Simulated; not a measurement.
System: HgTe (space group F-43m).

Calculation: plane-wave DFT, no spin polarisation; energies at scaled volumes of the given cell, shape and fractions fixed, counted from the fit's minimum, third-order Birch-Murnaghan fit. All runs: no spin polarisation.

k mesh 7×7×7; occupations Fermi–Dirac; smearing width 0.05 eV; potentials built-in PAW.

Settings that differ: r2SCAN + D4: density cutoff 2000 eV, wave cutoff 500 eV; PBE + D4: density cutoff 1680 eV, wave cutoff 420 eV.

Describe the result: the energy against volume, with one curve for each functional. The cases: r2SCAN + D4; PBE + D4.

The fitted equilibrium volumes, smallest first, are PBE + D4 35.029, r2SCAN + D4 35.047 Å³/atom. The fitted bulk moduli, smallest first, are PBE + D4 40.1, r2SCAN + D4 42.0 GPa.

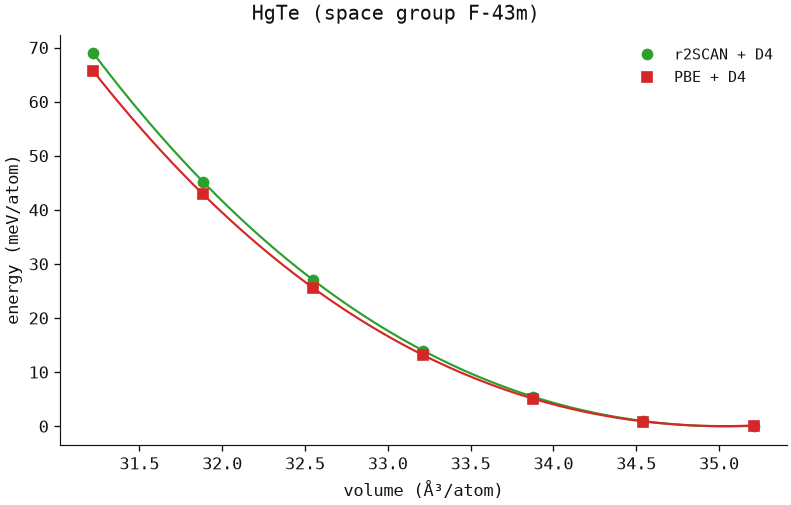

Caveats: spin-orbit coupling left out, heavy elements.

Timing: 16 timed runs behind this (inputs of 2 atoms) took 1.6 to 32 s of wall time each (median 4.2 s), on 2 threads of Arm Neoverse V1. The hosts were shared, and the program was a development build.
